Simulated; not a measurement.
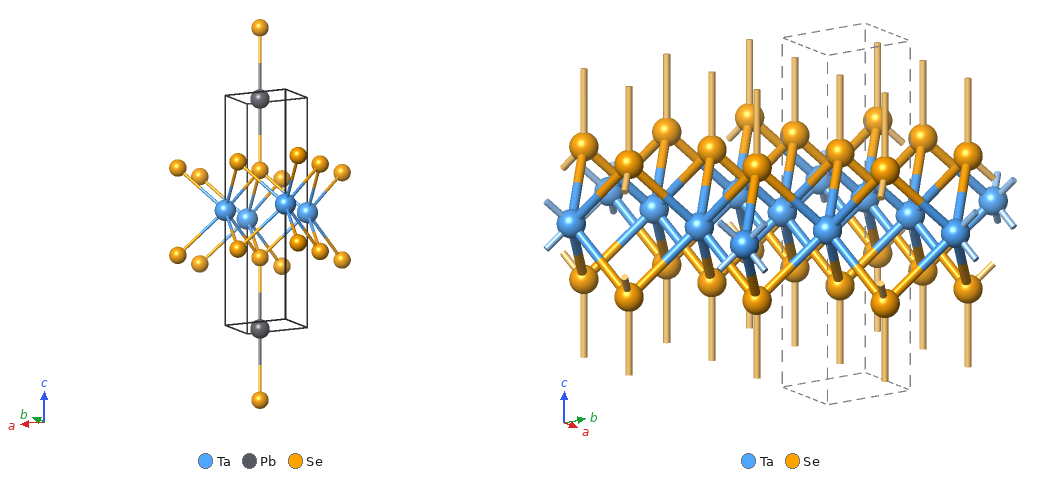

Left: the structure. Right: its underlying net. Nodes are coloured by element. Short stubs are edges that leave the cut-out.

TaPbSe₂ (space group P-6m2, No. 187). Coordinates: a calculation's input that goes back to an entry of the Crystallography Open Database (an earlier step may have relaxed or displaced it).

Bonds are taken as Pb–Se below 3.3 Å and Se–Ta below 3 Å; no other contact counts. Simplification: prune 0- and 1-connected atoms, fold 2-connected ones into links.

The result is a binodal (4,6)-connected, three-periodic net: Se is a 4-connected node; Ta is a 6-connected node, in the ratio 2:1. Pb becomes part of the edges. It is a single net, without interpenetration.

```json
{"node": "Se", "links": "4", "point symbol": "4³·6³", "coordination sequence": "4 16 29 52 82"}
{"node": "Ta", "links": "6", "point symbol": "4³·6¹²", "coordination sequence": "6 12 32 54 78"}
```

Time and hardware: the calculation behind this (4 atoms in its input) was stopped at its time limit after 40 min of wall time on one thread (processor not recorded). The program was a development build.
